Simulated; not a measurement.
System: Ta, space group P6_3/mmc (No. 194).

Starting cell:
```xyz
2
Lattice="2.9004 0.0000 0.0000 -1.4502 2.5118 0.0000 0.0000 0.0000 5.1663" Properties=species:S:1:pos:R:3 pbc="T T T"
Ta    1.4502    0.8373    3.8747
Ta    0.0000    1.6745    1.2916
```

Method: one atom of a crystal moved over a plane, all else fixed, by plane-wave density functional theory with PAW datasets, free energies less that of the undisturbed cell. Level: PBEsol, no spin polarisation.

```csv
setting,value
wave cutoff,420 eV
k mesh,18×18×10
occupations,Gaussian
smearing width,0.15 eV
k shift,"(0, 0, 0) (mesh steps)"
start,as given
moved atom,1
direction 1,"(0, 1, 0) (Cartesian unit vector)"
direction 2,"(0, 0, 1) (Cartesian unit vector)"
```

Predict the map of the energy change over displacement d2 and displacement d1. The grid: displacement d2 −0.45, −0.225, 0, 0.225, 0.45 Å; displacement d1 −0.45, −0.225, 0, 0.225, 0.45 Å.

At the origin a neighbouring grid point lies 0.04 eV/cell lower, so the given structure isn't at the minimum of this landscape. The energy change is least, −0.15 eV/cell, at displacement d2 of 0 Å and displacement d1 of 0.45 Å, and largest, 1.01 eV/cell, at displacement d2 of −0.45 Å and displacement d1 of −0.45 Å (and at equivalent points).

Energy change (eV/cell); rows displacement d1 (Å), columns displacement d2 (Å):
```json
{"": "-0.45", "-0.45": "1.01", "-0.225": "0.27", "0": "0.01", "0.225": "0.27", "0.45": "1.01"}
{"": "-0.225", "-0.45": "0.95", "-0.225": "0.24", "0": "-0.02", "0.225": "0.24", "0.45": "0.95"}
{"": "0", "-0.45": "0.99", "-0.225": "0.26", "0": "0.00", "0.225": "0.26", "0.45": "0.99"}
{"": "0.225", "-0.45": "0.90", "-0.225": "0.21", "0": "-0.04", "0.225": "0.21", "0.45": "0.90"}
{"": "0.45", "-0.45": "0.70", "-0.225": "0.07", "0": "-0.15", "0.225": "0.07", "0.45": "0.70"}
```

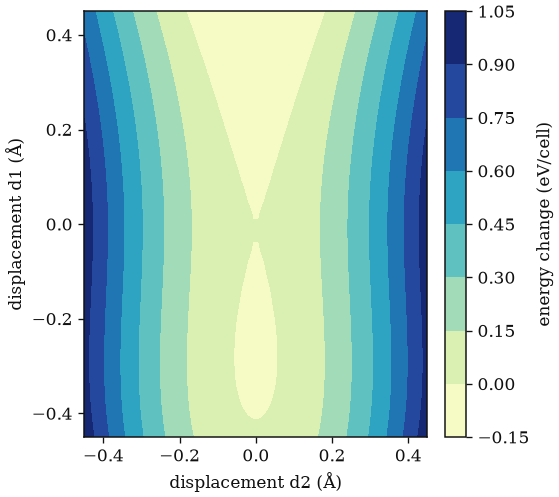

Note: reference crystal is not relaxed.

Run times: 15 of the runs behind this (PBEsol single point; inputs of 2 atoms) needed 6.6 to 27 s of wall time each (median 18 s), on one thread of Arm Neoverse V2 or Intel Xeon at 2.7 GHz. Launch command: `dft run input.yaml --threads 1 --pin off --max-ram 2560MiB --backend cpu --events-out ev --progress --plain --runs-dir out`. The hosts were shared, and the program was a development build.
